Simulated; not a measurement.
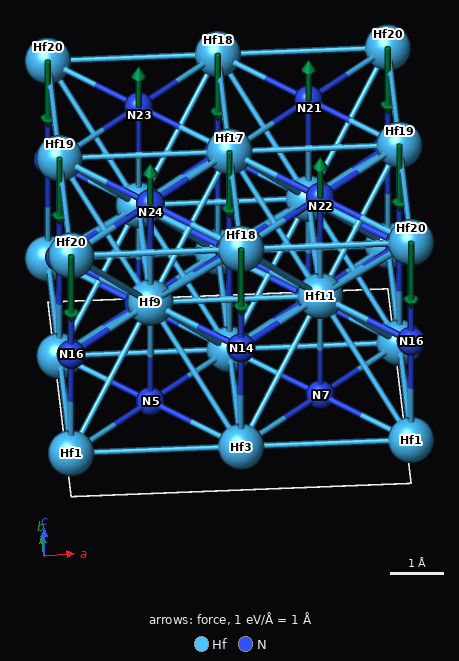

Starting geometry of a slab of composition HfN (cut from the Fm-3m phase) with the computed forces as green arrows. A ball-and-stick model of the cell of the calculation, outlined in the plane, without the vacuum (origin shifted), seen from a free direction.

Case: clean slab, lower planes held. The slab is the (1 0 0) face of HfN. 8 atoms are held fixed.

Level of theory: DFT PBE, scalar-relativistic, plane waves, PAW.

Input
```yaml
crystal:
  lattice:
    - [6.4315507115, 0.0, 0.0]
    - [0.0, 6.4315507115, 0.0]
    - [0.0, 0.0, 20.5477931216]
  atoms:
    - { symbol: Hf, position: [0.25, 0.25, 0.389336215] }
    - { symbol: Hf, position: [0.25, 0.75, 0.389336215] }
    - { symbol: Hf, position: [0.75, 0.25, 0.389336215] }
    - { symbol: Hf, position: [0.75, 0.75, 0.389336215] }
    - { symbol: "N", position: [0.5, 0.5, 0.389336215] }
    - { symbol: "N", position: [0.5, 0.0, 0.389336215] }
    - { symbol: "N", position: [0.0, 0.5, 0.389336215] }
    - { symbol: "N", position: [0.0, 0.0, 0.389336215] }
    - { symbol: Hf, position: [0.5, 0.5, 0.5] }
    - { symbol: Hf, position: [0.5, 0.0, 0.5] }
    - { symbol: Hf, position: [0.0, 0.5, 0.5] }
    - { symbol: Hf, position: [0.0, 0.0, 0.5] }
    - { symbol: "N", position: [0.75, 0.75, 0.5] }
    - { symbol: "N", position: [0.75, 0.25, 0.5] }
    - { symbol: "N", position: [0.25, 0.75, 0.5] }
    - { symbol: "N", position: [0.25, 0.25, 0.5] }
    - { symbol: Hf, position: [0.75, 0.75, 0.610663785] }
    - { symbol: Hf, position: [0.75, 0.25, 0.610663785] }
    - { symbol: Hf, position: [0.25, 0.75, 0.610663785] }
    - { symbol: Hf, position: [0.25, 0.25, 0.610663785] }
    - { symbol: "N", position: [0.0, 0.0, 0.610663785] }
    - { symbol: "N", position: [0.0, 0.5, 0.610663785] }
    - { symbol: "N", position: [0.5, 0.0, 0.610663785] }
    - { symbol: "N", position: [0.5, 0.5, 0.610663785] }
basis:
  ecutwfc: 420
kpoints:
  mp_grid: { grid: [3, 3, 1] }
hamiltonian:
  xc: pbe
scf:
  occupations: { method: gaussian, width: 0.1 }
output:
  forces: true
  eigenvalues: true
  write_density: true
  write_potential: true
  elf: true
  volumetric_format: npy
relax:
  adjacent_minimum: "off"
  f_tol: 0.03
  max_steps: 70
  constraints: [{ sites: [0, 1, 2, 3, 4, 5, 6, 7] }]
efield:
  axis: 3
  dipole_correction: true
  ramp_width: 0.04
```

Run as
```bash
dft run input.yaml --threads 4 --pin off --max-ram 10240MiB --backend cpu --events-out ev --progress --plain --runs-dir out
```

Is this structure relaxed? If not, where do the atoms go?

It isn't relaxed: the largest force vector, on Hf atoms, is 1.55 eV/Å. The final displacements follow the starting forces only in part (cosine between the two patterns 0.85). The energy falls by 0.682 eV per cell of the calculation in 4 geometry steps. Largest force component left free by the constraints: 1.5 eV/Å at the start, 0.015 eV/Å at the end. The largest moves, 0.16 Å, are those of Hf17, Hf18, Hf19 and Hf20. Hf17 goes along the normal (−c). Largest moves by element: Hf 0.16 Å, N 0.09 Å. The cell doesn't change. Near-neighbour distances that change, for instance: Hf10–Hf17 3.216 → 3.124 Å, Hf1–N16 2.274 → 2.188 Å, Hf10–N23 2.274 → 2.352 Å, N13–Hf17 2.274 → 2.196 Å. Bond angles that change, for instance: Hf17–N21–Hf20 180.0° → 169.5°, Hf12–N21–Hf17 90.0° → 84.7°, Hf9–N13–Hf12 180.0° → 177.3°. Cost: 52 s on 4 threads of Intel(R) Xeon(R) 6975P-C (Granite Rapids) (shared host), peak memory 2.5 GiB.
